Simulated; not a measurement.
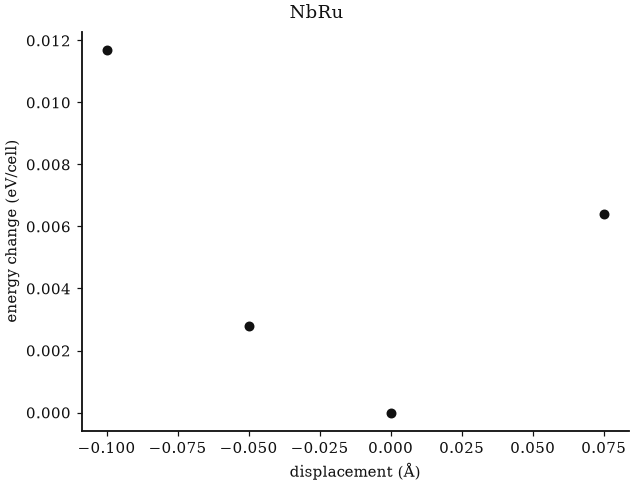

Plotted: energy change against displacement for NbRu, space group Pm-3m (No. 221).

Structure:
```yaml
crystal:
  lattice:
    - [3.18400, 0.00000, 0.00000]
    - [0.00000, 3.18400, 0.00000]
    - [0.00000, 0.00000, 3.18400]
  atoms:
    - { symbol: Nb, position: [0.00000, 0.00000, 0.00000] }
    - { symbol: Ru, position: [0.50000, 0.50000, 0.50000] }
```

How it was computed, with an electronic-structure code: all atoms of one element of a crystal moved along a line, all else fixed, by plane-wave density functional theory with PAW datasets, free energies less that of the undisturbed cell, pressure positive in compression; scalar-relativistic. Level: r2SCAN, no spin polarisation.

```tsv
setting	value
wave cutoff	500 eV
k mesh	16×16×16
occupations	Gaussian
smearing width	0.15 eV
k shift	(0, 0, 0) (mesh steps)
start	as given
moved element	Ru
direction	(0.5774, 0.5774, 0.5774) (Cartesian unit vector)
```

From this curve and the settings, what does the calculation give for the force along the direction (sum over moved atoms) and pressure at the same points?

The force along the direction (sum over moved atoms) falls from 0.2499 eV/Å at displacement −0.100 Å to −0.1770 eV/Å at 0.075 Å, and changes sign near 0.000 Å. The pressure goes from −4.883 GPa at displacement −0.100 Å to −5.153 GPa at 0.075 Å, not monotonically, with a low of −5.495 GPa at 0.000 Å.

```
displacement (Å)  force along the direction (sum over moved atoms) (eV/Å)  pressure (GPa)
          -0.100                                                   0.2499          -4.883
          -0.050                                                   0.1131          -5.344
           0.000                                                   0.0000          -5.495
           0.075                                                  -0.1770          -5.153
```

Caveats: reference crystal is not relaxed.

Cost: 4 of the runs behind this (r2SCAN single point; inputs of 2 atoms) took 14 to 39 s of wall time each, on one thread of Arm Neoverse V1 (where recorded). Some hosts were shared, and the program was a development build.
